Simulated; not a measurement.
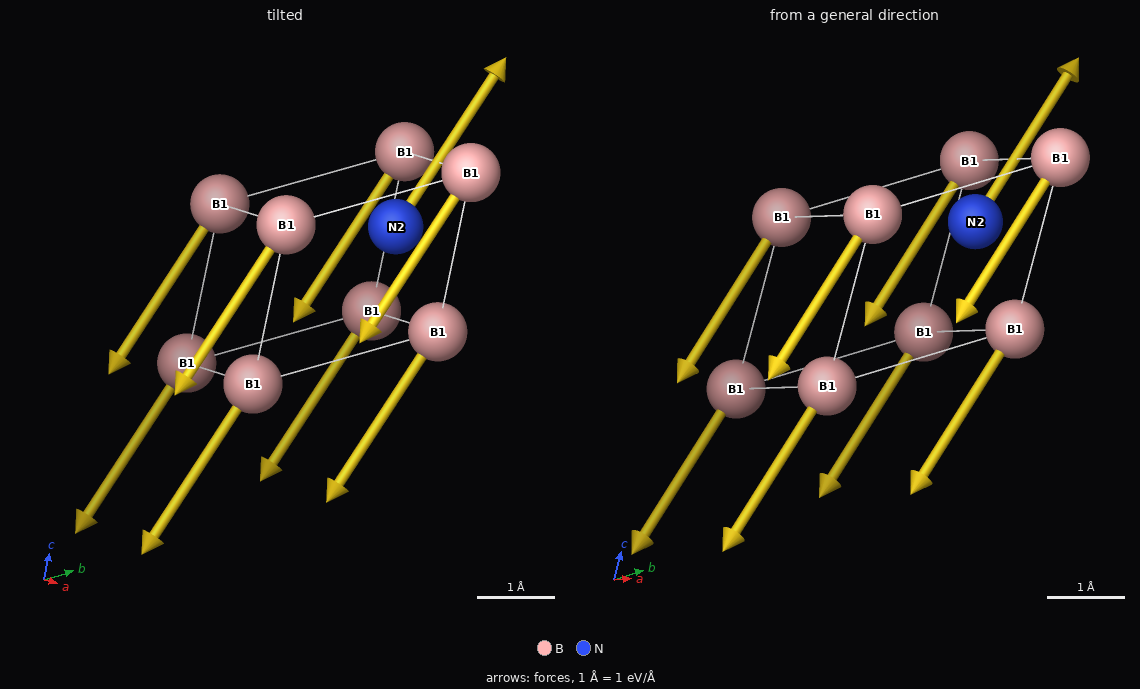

The crystal in a spheres-only representation, seen slightly off an axis and from a general direction. The box is the simulation cell; atoms on or close to its faces, edges and corners are drawn wherever they repeat. The arrows are the computed forces on the atoms.

System: BN. The calculation used an electronic-structure code, DFT PBE, scalar-relativistic, plane waves, PAW, with E_cut = 420 eV, 12×12×12 k-mesh, Gaussian smearing of 0.05 eV, no spin polarisation.

Has this structure been optimised to equilibrium?

No. The atoms still feel forces of up to about 2.3 eV/Å, far above a usual threshold of 0.01 to 0.03 eV/Å.

Which atom feels the largest force?

B1 and N2, about 2.3 eV/Å.

It goes back to a structure listed in the Materials Project. The cell was then strained or its atoms displaced on purpose. It was run through an electronic-structure code as a DFT input.

Run time: the PBE single point behind this (2 atoms in its input) needed 4.4 s of wall time on one thread of Intel Xeon Platinum 8259CL (Skylake/Cascade Lake), with a peak memory of 0.37 GiB. The host was shared with other jobs. The program was a development build.
